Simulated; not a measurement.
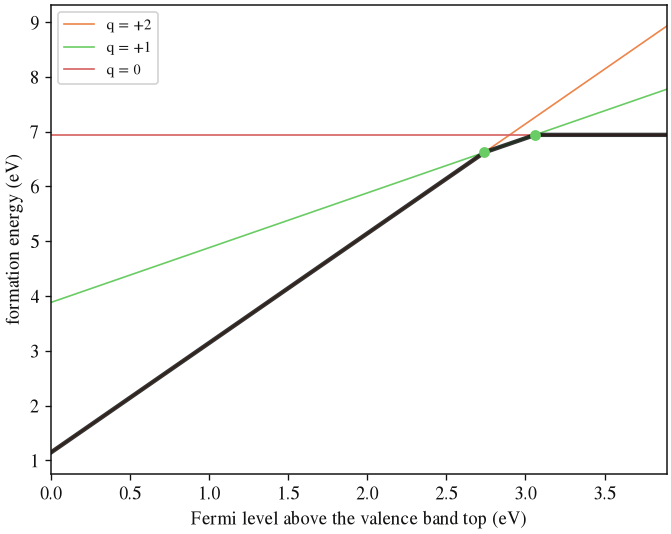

**Figure.** Formation energy of each charge state against the Fermi level for vacancy (removed O) in HfO₂. The thick line follows the lowest charge state; the axis spans the host's computed gap.

The stable charge changes at 2.74 eV (+2/+1) and 3.06 eV (+1/0) above the valence band top. The lowest state is +2 at the valence band top, +2 at mid-gap and 0 at the conduction band bottom, 3.89 eV higher. With the Fermi level at mid-gap the formation energy is 5.0 eV against the elements' standard states.

Calculation: charge states of a point defect in a periodic supercell, each relaxed, energies over the elements' standard states with the Fermi level at the host's valence band top, point-charge and potential alignment terms added, no band filling term, levels over that top; plane waves with PAW datasets; energies extrapolated to zero smearing. Level: PBEsol, allowed.

host atoms in supercell 24; wave cutoff 420 eV; k mesh 2×2×2; occupations Gaussian; smearing width 0.01 eV; k shift (0, 0, 0) (mesh steps); start displacement 0.05 Å; defect kind vacancy; removed element O; defect place (0.195, 0.805, 0.5) (fraction of the host cell vector); host gap 3.894 eV; static dielectric xx yy zz (27.31, 27.31, 31.24).

Cell as given: a = 4.830 Å, b = 4.830 Å, c = 3.210 Å, α = 90.00°, β = 90.00°, γ = 90.00°; 6 atoms.

Keep in mind: a crossing between the sampled k points may be missed; charged cell in a neutralising background; coarse k mesh; potential alignment in doubt; random start near the defect, other minima possible; small supercell.

Wall times: PBEsol single point (24 atoms), 3.3 s on 4 threads of AMD EPYC 9R45 (Zen 5); PBEsol relaxation (3 runs, 23 atoms), 72 s to 2 min each on 4 threads of AMD EPYC 7R43 (Zen 3). Launch command: `dft run input.yaml --threads 4 --pin off --max-ram 10240MiB --backend cpu --events-out ev --progress --plain --runs-dir out`. This isn't a like-for-like benchmark. The machines were shared, so the times are rough. The program was a development build.
